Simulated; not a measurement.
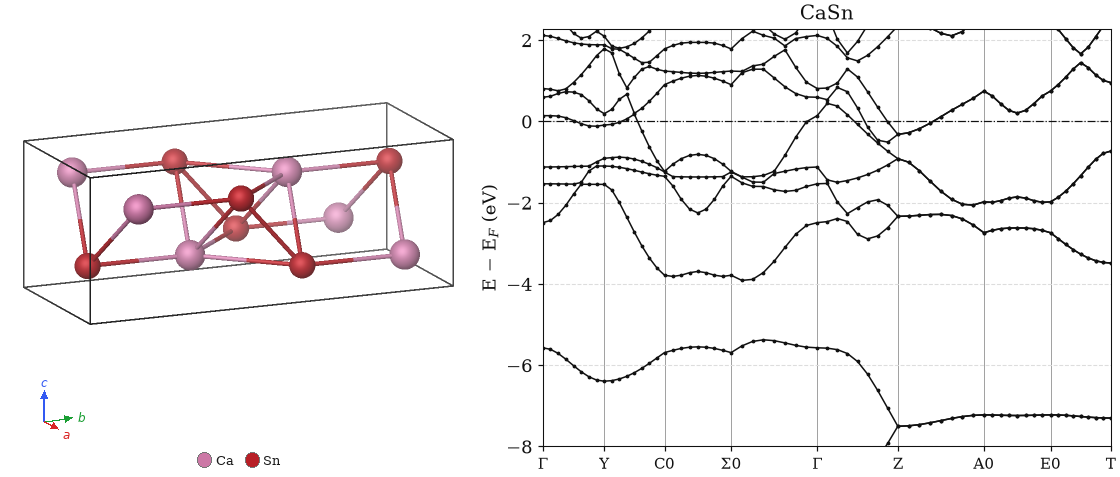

Band structure, beside the structure. Energies are counted from the Fermi level. The path runs straight from each named point to the next.

Structure: CaSn, space group Cmcm (No. 63), 4 atoms in the cell; a = 6.24 Å, b = 6.24 Å, c = 4.38 Å, α = 90.00°, β = 90.00°, γ = 134.48°.

DFT, PBEsol, all-electron PAW with datasets made for the crystal, scalar-relativistic, no spin polarisation, 8×8×8 k mesh, Fermi-Dirac smearing of 0.05 eV.

**Is there a gap at the Fermi level?**

A metal: 3 bands cross the Fermi level along this path.

**By band count a gap could open at this filling. What closes it?**

The last band that the electron count would fill rises to 0.44 eV above the Fermi level between Γ and Z, leaving holes there, and the next band dips to 0.51 eV below it between Γ and Z, holding electrons: an overlap of 0.95 eV.

**On which lines of the path do bands cross the Fermi level?**

Bands cross the Fermi level on Γ–Y, Y–C0, Σ0–Γ, Γ–Z and Z–A0, and not on C0–Σ0, A0–E0 and E0–T.

Run time: the run behind this (4 atoms in its input) took 73 s (wall time) on one thread (processor not recorded). The program was a development build.
